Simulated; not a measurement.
# SnS: one crystal by all-electron and frozen-core methods, part 2 of 2

Aim: solve SnS at one geometry with LAPW, all electrons, frozen-core PAW and datasets made for this crystal, and see where they agree.

DFT PBE; a database cell (COD). «Crystal datasets» are all-electron PAW datasets made for this crystal. Earlier steps stand in the parts before.

**3. Frozen-core PAW**

The COD cell was measured well above room temperature, so it is larger than a cold one.

input.yaml reads:

```yaml
crystal:
  lattice:
    - [2.074, -5.74, 0.0]
    - [2.074, 5.74, 0.0]
    - [0.0, 0.0, 4.177]
  atoms:
    - { symbol: Sn, position: [0.88, 0.12, 0.25] }
    - { symbol: Sn, position: [0.12, 0.88, 0.75] }
    - { symbol: S, position: [0.651, 0.349, 0.25] }
    - { symbol: S, position: [0.349, 0.651, 0.75] }
kpoints:
  mp_grid: { grid: [6, 6, 6] }
  band_path:
    path:
      - [0.0, 0.0, 0.0]
      - [-0.5, 0.5, 0.0]
      - [-0.2826387658, 0.7173612342, 0.0]
      - [0.2826387658, 0.2826387658, 0.0]
      - [0.0, 0.0, 0.0]
      - [0.0, 0.0, 0.5]
      - [0.2826387658, 0.2826387658, 0.5]
      - [-0.2826387658, 0.7173612342, 0.5]
      - [-0.5, 0.5, 0.5]
    npoints: 8
scf:
  occupations: { method: fermi_dirac, width: 0.02 }
hamiltonian:
  xc: pbe
  pseudopotentials: { kind: paw }
output:
  forces: true
  stress: true
  eigenvalues: true
  efg: { contact_densities: true }
  populations: true
  bader: true
  dos: { projected: true, de: 0.2, e_range: [-14, 8] }
```

What it wrote:

```text
Sn: output.efg is read without spin–orbit coupling, which moves field gradients at and beside such atoms by some per cent and up to a factor of two; PAW files take it under magnetization.noncollinear and magnetization.spin_orbit
Engine: dft
Pseudopotentials: kind: paw
Pseudopotential: Sn, paw, valence charge 14, recommended cutoff 420 eV (normal)
Pseudopotential: S, paw, valence charge 6, recommended cutoff 420 eV (normal)
Functional definition: PBE
  parameter kappa = 0.804
  parameter beta = 0.06672455060314922
  exchange = pbe_x(kappa = kappa, mu = beta*pi^2/3)
  correlation = pbe_c(beta = beta)
Crystal: 4 atoms, lattice volume = 99.452 Å³
Basis set: ecut = 420 eV, 1941 PW (Γ), exchange–correlation on 90×90×60 points (8 copies of the dense FFT grid, shifted against one another)
Bands: 24, of which v1, the nominal top of the filled ones, is band 20 counted from 1 (19 counted from 0)
Symmetry: 8 space group operations
Space group: Cmcm (ITA 63), of the structure as read, at distance tolerance 4.6e-5 Å
k-points: 52 of 216
Non-local potential: Sn, projectors of the file, l = 0: 2, l = 1: 2, l = 2: 2, l = 3: 2
Non-local potential: S, projectors of the file, l = 0: 2, l = 1: 2, l = 2: 2
PAW form: soft (Blöchl's): semilocal exchange-correlation on the pseudo side does not see the compensation charge
PAW one-centre angular grid: Sn, 590 points (default); XC on 64 Gauss nodes
PAW one-centre angular grid: S, 110 points (default); XC on 64 Gauss nodes
Initial density: superposition of atomic densities (neutral atoms: chi_scale 0, normalization atom), corrected by the library's trained network
Initial wavefunctions: pseudopotential atomic-orbital guess
Functional: x = pbe(κ = 0.804, μ = 0.2195149727645171), c = pbe(β = 0.06672455060314922)
SCF iter   1: F=—  HF=-13854.255997 eV  |F-HF|=—  |Δ(HF+E_count)|=         —  Δρ=1.43e-3  dr2=1.89e-3  ethr=1.77e-3  ⟨swp⟩=6.8  Hψ=6162  notcnv=0
preconditioner: auto → Resta (q_TF=auto, 2.344 Å⁻¹)  ε∞=3.2  [insulator: Δε(μ)=0.672 eV  Ē_g=16.039 eV  σ=0.020 eV  W_gap=1.00  n_scr=26 (ndim 8)  ℏωp=23.5 eV  f_vac=0.000  D(μ)=0.00/eV (n_scr^D=0)  ε∞_Penn≈3.2]
SCF iter   2: F=—  HF=-13854.255001 eV  |F-HF|=—  |Δ(HF+E_count)|=   9.96e-4  Δρ=7.48e-4  dr2=4.00e-4  ethr=4.73e-6  ⟨swp⟩=2.1  Hψ=2882  notcnv=0
SCF iter   3: F=—  HF=-13854.255260 eV  |F-HF|=—  |Δ(HF+E_count)|=   2.59e-4  Δρ=3.12e-4  dr2=7.00e-5  ethr=9.99e-7  ⟨swp⟩=2.0  Hψ=2288  notcnv=0
SCF iter   4: F=—  HF=-13854.255228 eV  |F-HF|=—  |Δ(HF+E_count)|=   3.16e-5  Δρ=8.35e-5  dr2=5.75e-6  ethr=1.75e-7  ⟨swp⟩=2.0  Hψ=1663  notcnv=0
SCF iter   5: F=—  HF=-13854.255230 eV  |F-HF|=—  |Δ(HF+E_count)|=   1.94e-6  Δρ=1.41e-5  dr2=2.91e-7  ethr=1.44e-8  ⟨swp⟩=2.0  Hψ=2288  notcnv=0
SCF iter   6: F=-13854.255230 eV  HF=-13854.255230 eV  |F-HF|=1.93e-8  |Δ(HF+E_count)|=   9.07e-8  Δρ=4.93e-6  dr2=2.08e-8  ethr=2.50e-10  ⟨swp⟩=6.2  Hψ=5449  notcnv=0
SCF 1 converged in 6 iterations: F = -13854.255230 eV  dr2 = 2.08e-8
NSCF: frozen V_eff on 65 k-points
SCF converged after 6 iterations
Free energy (F): -13854.255230 eV
Harris-Foulkes:  -13854.255230 eV  (|F-HF|=1.93e-8)
Internal energy: -13854.255230 eV  (E = F + TS)
E sigma→0 (E₀):  -13854.255230 eV
Fermi energy:    8.150309 eV
--- Per-component energies (eV) ---
  E_band       = -215.704259
  E_kinetic    = 580.942104
  E_local      = -2169.589378  (includes V_loc(G=0)·N_el)
  E_nonlocal   = -8.596729
  E_hartree    = 1229.196228
  E_xc         = -959.564457
  E_vxc        = -366.436855  (∫ρ·V_xc dr)
  E_paw        = -9467.081417  (= ΣΔE_a)
  E_vpaw       = -710.415748  (= ΣTr[D̂ρ^β])
  E_aug_tail   = 0.000002  (compensation charges beyond the density's cutoff)
  E_ewald      = -3059.561584
  E_smearing   = -0.000000  (= −TS)
  E_closure    = -0.000000  (closes the sum)
  Σ components = -13854.255230   (vs F -13854.255230, Δ=0.00e0)
--- Forces (eV/Å), atoms counted from 1 ---
  atom   1  Sn     0.00000000     0.42930628     0.00000000
  atom   2  Sn     0.00000000    -0.42930628     0.00000000
  atom   3  S      0.00000000    -0.03931693     0.00000000
  atom   4  S      0.00000000     0.03931693     0.00000000
  max |Σ_I F_I| component: 6.94e-18 eV/Å
--- Stress (GPa, compression-positive) ---
       -1.876755       0.000000       0.000000
        0.000000      -0.338314       0.000000
        0.000000       0.000000      -1.865399
  P = ⅓ Tr σ = -1.3602 GPa (-13.602 kbar)
--- PAW observables at the nuclei: V_zz in 10²¹ V/m², potentials from the cell's mean, atoms counted from 1 ---
  atom   1  Sn V_zz =   -15.911646   η = 0.1053   by run symmetry: allowed
            electrostatic potential = -8170.747774 V   contact ρ = 1236472.236617 e/Å³
  atom   2  Sn V_zz =   -15.911646   η = 0.1053   by run symmetry: allowed
            electrostatic potential = -8170.747774 V   contact ρ = 1236472.236617 e/Å³
  atom   3  S  V_zz =    +0.458520   η = 0.1605   by run symmetry: allowed
            electrostatic potential = -1634.963221 V   contact ρ = 19770.698318 e/Å³
  atom   4  S  V_zz =    +0.458520   η = 0.1605   by run symmetry: allowed
            electrostatic potential = -1634.963221 V   contact ρ = 19770.698318 e/Å³
--- Band table (eV; the first three rows and the last of 52) ---
  k-point 0: bands = ["-13.4869", "-13.4852", "-13.4639", "-13.4587", "-13.4584", "-13.4381", "-13.4175", "-13.4127", "-13.4098", "-13.3729", "-5.5643", "-3.8859", "2.0052", "2.2529", "3.4069", "4.3917", "4.8216", "5.6611", "6.1346", "7.2958", "11.6945", "11.7436", "11.9151", "12.2262"]
  k-point 1: bands = ["-13.4845", "-13.4811", "-13.4664", "-13.4618", "-13.4583", "-13.4318", "-13.4157", "-13.4141", "-13.4092", "-13.3776", "-5.4175", "-3.9103", "1.5078", "2.1456", "3.2449", "4.8020", "5.0082", "5.8107", "6.4477", "7.1150", "10.9756", "11.0529", "11.6533", "12.2949"]
  k-point 2: bands = ["-13.4798", "-13.4767", "-13.4709", "-13.4683", "-13.4491", "-13.4203", "-13.4181", "-13.4123", "-13.4086", "-13.3889", "-5.0147", "-4.0746", "0.9117", "1.5264", "3.5543", "5.0070", "5.5068", "6.1089", "7.0116", "7.0838", "9.7955", "9.9709", "10.0097", "10.8938"]
  k-point 51: bands = ["-13.4763", "-13.4763", "-13.4690", "-13.4690", "-13.4431", "-13.4431", "-13.4127", "-13.4127", "-13.3924", "-13.3924", "-4.4269", "-4.4269", "0.3093", "0.3093", "5.9233", "5.9233", "6.1111", "6.1111", "6.7930", "6.7930", "9.7214", "9.7214", "10.4029", "10.4029"]
--- Löwdin populations: 4 sites ---
  site symbol       q [e]
     0     Sn     13.5228
     1     Sn     13.5228
     2      S      6.4081
     3      S      6.4081
  spilling = 0.003458 (of n_electrons = 40.000000)
--- Bader charges: 4 sites ---
  site symbol  charge [e]  shift [e]
     0     Sn      0.9792     0.0004
     1     Sn      0.9792     0.0004
     2      S     -0.9792     0.0004
     3      S     -0.9792     0.0004
  estimated error of the sums over rays = 3.1e-4 e
```

Wall time 32 s (1 thread, shared host).

In short: pressure -1.36 GPa; gap 0.66 eV, indirect from C0 to Y; largest force 0.429 eV/Å; Vzz Sn1 -15.91 (η = 0.11), S3 0.46 (η = 0.16) (10²¹ V/m²).

| atom | Bader charge (e) | basin volume (Å³) |
| --- | --- | --- |
| Sn1 | +0.98 | 22.95 |
| S3 | -0.98 | 26.78 |

**4. Datasets made for this crystal**

input.yaml: that of step 3 with these lines changed.

```diff
@@ -28,3 +28,3 @@
   xc: pbe
-  pseudopotentials: { kind: paw }
+  pseudopotentials: { kind: all_electron, datasets: crystal }
 output:
@@ -34,4 +34 @@
   efg: { contact_densities: true }
-  populations: true
-  bader: true
-  dos: { projected: true, de: 0.2, e_range: [-14, 8] }
```

What it wrote, cut to the lines that bear on the results:

```text
[...]
Sn: output.efg is read without spin–orbit coupling, which moves field gradients at and beside such atoms by some per cent and up to a factor of two; PAW files take it under magnetization.noncollinear and magnetization.spin_orbit
[...]
[... 1 set-up line as earlier in the session ...]
Pseudopotential: Sn, paw, valence charge 14, recommended cutoff 260 eV (normal), Koelling and Harmon's equation, gaussian nucleus
Pseudopotential: S, paw, valence charge 6, recommended cutoff 260 eV (normal), Koelling and Harmon's equation, gaussian nucleus
[... 1 set-up line as earlier in the session ...]
[...]
Crystal: 4 atoms, lattice volume = 99.452 Å³
Basis set: ecut = 260 eV, 965 PW (Γ), exchange–correlation on 72×72×48 points (8 copies of the dense FFT grid, shifted against one another)
Bands: 24, of which v1, the nominal top of the filled ones, is band 20 counted from 1 (19 counted from 0)
[... 1 set-up line as earlier in the session ...]
[...]
--- Stress (GPa, compression-positive) ---
       -1.873776       0.000000       0.000000
        0.000000      -0.349305       0.000000
        0.000000       0.000000      -1.862967
  P = ⅓ Tr σ = -1.3620 GPa (-13.620 kbar)
--- PAW observables at the nuclei: V_zz in 10²¹ V/m², potentials from the cell's mean, atoms counted from 1 ---
  atom   1  Sn V_zz =   -16.073989   η = 0.1077   by run symmetry: allowed
            electrostatic potential = -8170.699632 V   contact ρ = 1236384.352050 e/Å³
  atom   2  Sn V_zz =   -16.073989   η = 0.1077   by run symmetry: allowed
            electrostatic potential = -8170.699632 V   contact ρ = 1236384.352050 e/Å³
  atom   3  S  V_zz =    +0.472896   η = 0.1530   by run symmetry: allowed
            electrostatic potential = -1634.875035 V   contact ρ = 19788.795227 e/Å³
  atom   4  S  V_zz =    +0.472896   η = 0.1530   by run symmetry: allowed
            electrostatic potential = -1634.875035 V   contact ρ = 19788.795227 e/Å³
--- Band table (eV; the first three rows and the last of 52) ---
[... band rows left out ...]
[...]
```

Wall time 17 s (1 thread, shared host).

In short: pressure -1.36 GPa; gap 0.66 eV, indirect from C0 to Y; largest force 0.431 eV/Å; Vzz Sn1 -16.07 (η = 0.11), S3 0.47 (η = 0.15) (10²¹ V/m²).

| atom | contact density (e/Å³) |
| --- | --- |
| Sn1 | 1236384 |
| S3 | 19788.8 |

**5. Side by side**

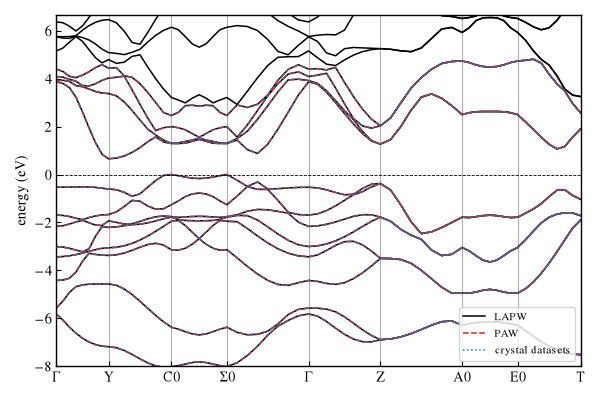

Bands of 3 runs (LAPW; PAW; crystal datasets) drawn together, counted from each run's valence-band top.

| method | pressure (GPa) | gap (eV) | largest force (eV/Å) | Vzz Sn1 (10²¹ V/m²) | Vzz S3 (10²¹ V/m²) | SCF cycles, all passes |
| --- | --- | --- | --- | --- | --- | --- |
| LAPW | -1.36 | 0.66 | 0.431 | – | – | 9 |
| PAW | -1.36 | 0.66 | 0.429 | -15.91 | 0.46 | 6 |
| crystal datasets | -1.36 | 0.66 | 0.431 | -16.07 | 0.47 | 8 |

**6. Outcome**

What follows sums up all 2 parts.

```
           quantity                                               value
           pressure   LAPW -1.36, PAW -1.36, crystal datasets -1.36 GPa
         gap (LAPW)                      0.66 eV, indirect from C0 to Y
      largest force  LAPW 0.431, PAW 0.429, crystal datasets 0.431 eV/Å
Bader charges (PAW)                               Sn1 +0.98, S3 -0.98 e
```

At this geometry the cell is under tension of 1.4 GPa, so it would shrink if let go. A gap opens: 0.66 eV, indirect from C0 to Y. It is the Kohn-Sham gap of a semilocal functional, which mostly lies below the gap found in experiment. The top eV of the valence band is mostly S 3p (63 % of the projected weight). The projection holds only the free atom's occupied shells (Sn 5s, Sn 5p, S 3s, S 3p in this range). The field gradient at Sn1, the largest by crystal datasets, is -15.91 by PAW and -16.07 by crystal datasets (10²¹ V/m²), within 5 %. No spin–orbit coupling: at heavy atoms the gradients can be off by tens of per cent for that reason. In pressure, PAW differs from LAPW by less than 0.01 GPa and less than 0.01 eV in the gap. The forces differ by at most 2 meV/Å in a component, on a largest force of 0.431 eV/Å.
